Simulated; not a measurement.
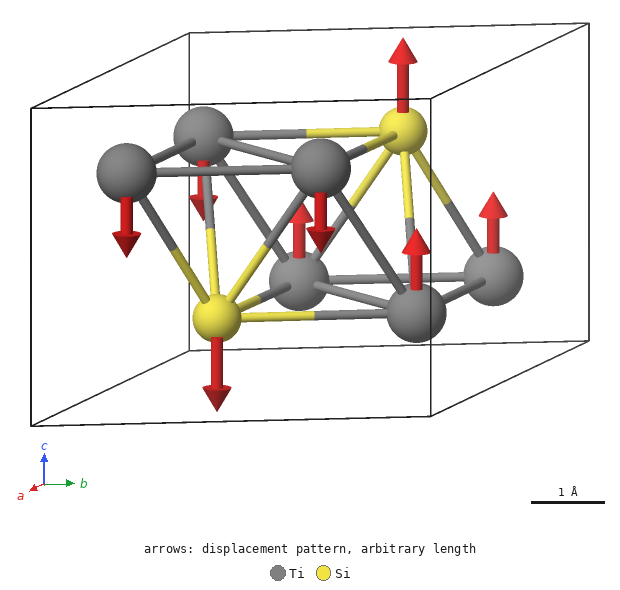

Lattice vibrations of solid Ti₃Si at 1.02 times its rest volume, space group P6₃/mmc (No. 194), at the zone centre. The optical levels lie at 76 (×2), 133 (×2), 149, 188 (×2), 198, 243 (×2), 257 (×2), 272, 274, 279, 292, 293 (×2), 313, 317 (×2) cm⁻¹. One mode is drawn. Displacements are drawn as red arrows; their common scale and sign are arbitrary. The picture is a ball-and-stick view of the cell of the calculation, seen slightly off an axis.

All numbers below come from DFT LDA, scalar-relativistic, plane waves, PAW. Set-up: plane-wave cutoff 420 eV; k-point mesh 6 × 6 × 8; occupations fermi dirac; smearing width 0.15 eV; no spin polarisation.

The frequencies depend somewhat on the k-mesh and the smearing.

Which of these frequencies is the drawn mode's?

The level at 198 cm⁻¹. This is the B₁g mode, optical level 5 of 14, counted from below, silent by symmetry (neither infrared- nor Raman-active). All motion is along c; atoms of one kind move against one another, with no net shift of any sublattice; the kinetic energy is shared as Ti 77 %, Si 23 %.

Cost: the LDA phonon run behind this took 2.7 min (wall time) on 2 threads of AMD EPYC 7R43 (Zen 3), with a peak memory of 2.3 GiB. Command: `dft run input.yaml --threads 2 --pin off --max-ram 6144MiB --backend cpu --events-out ev --progress --plain --runs-dir out`. The host was shared with other jobs. The program was a development build.
